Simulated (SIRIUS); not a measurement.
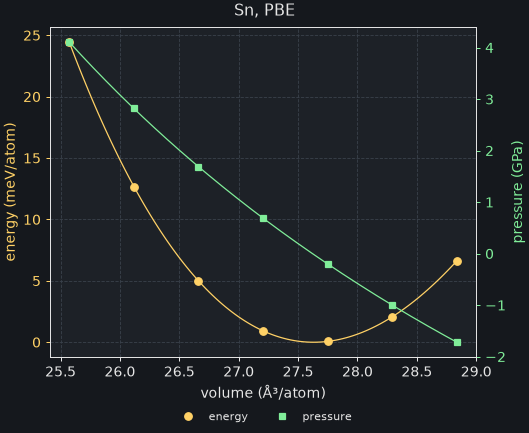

The figure shows the energy and pressure against volume for Sn, space group Im-3m (No. 229).

Cell as given: a = 3.282 Å, b = 3.282 Å, c = 3.282 Å, α = 109.47°, β = 109.47°, γ = 109.47°; 1 atom.

Calculation (SIRIUS 7.10.0): plane-wave DFT, no spin polarisation; energies at scaled volumes of the given cell, shape and fractions fixed, counted from the fit's minimum, third-order Birch-Murnaghan fit. Level: PBE.

- k mesh: 10×10×10
- occupations: Fermi–Dirac
- smearing width: 0.05 eV
- potentials: dojo sr pbe 0.4.1 standard
- wave cutoff: 983 eV
- density cutoff: 3932 eV

Give the values behind the plot as a table.

```
volume (Å³/atom)  energy (meV/atom)  pressure (GPa)
           25.57              24.45            4.11
           26.12              12.68            2.82
           26.66               5.00            1.69
           27.20               0.94            0.69
           27.75               0.07           -0.20
           28.29               2.07           -1.00
           28.84               6.65           -1.72
```

Time and hardware: the PBE equation of state behind this needed 2.7 min on one thread of Arm Neoverse V1. The host was shared, so the time is rough.
